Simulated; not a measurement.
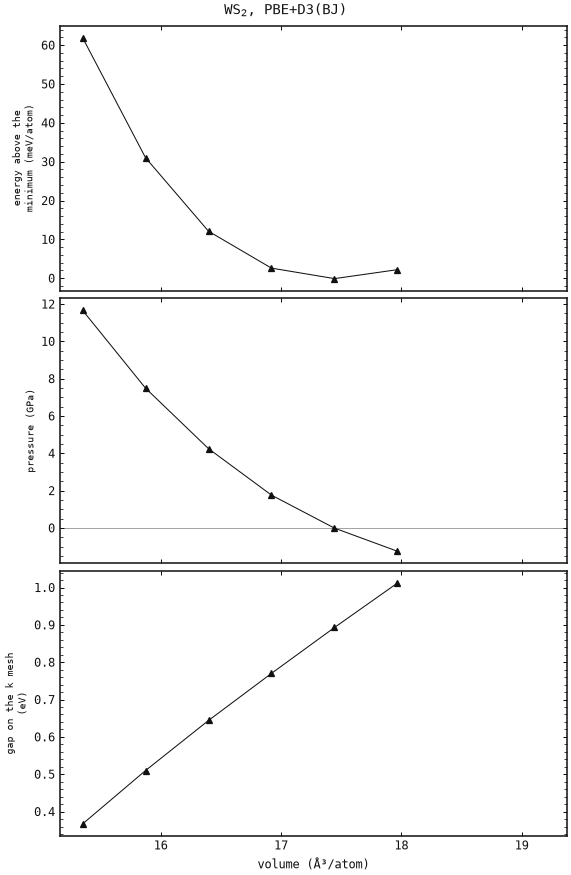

The plot gives the computed energy above the minimum, pressure and gap on the k mesh against volume for WS₂, space group P6_3/mmc (No. 194).

Cell as given: a = 3.154 Å, b = 3.154 Å, c = 12.148 Å, α = 90.00°, β = 90.00°, γ = 120.00°; 6 atoms.

Computed with an electronic-structure code: third-order Birch-Murnaghan fit to density functional energies at scaled volumes of the given relaxed cell, shape and atoms relaxed at each volume; energies count from the fitted minimum; plane waves with PAW datasets, Γ-centred k mesh. Level: PBE with D3(BJ), no spin polarisation.

- wave cutoff: 420 eV
- k mesh: 12×12×4
- occupations: Gaussian
- smearing width: 0.02 eV

The points at volume 18.490 Å³/atom and 19.188 Å³/atom are left out of the plot. What values does the calculation give there?

```csv
volume (Å³/atom),energy above the minimum (meV/atom),pressure (GPa),gap on the k mesh (eV)
18.490,7.6,-2.00,1.130
19.188,17.4,-2.44,1.282
```

Caveats: a crossing between the sampled k points may be missed; pressure derivative unusual.

Wall-clock times with 6 atoms in the input, where recorded: PBE+D3(BJ) cell relaxation, 29 s; PBE+D3(BJ) fixed-volume relaxation (7 runs), 39 to 55 s each. They ran on one thread of Arm Neoverse V2. This isn't a like-for-like benchmark. The hosts were shared, so the times are rough. The program was a development build.
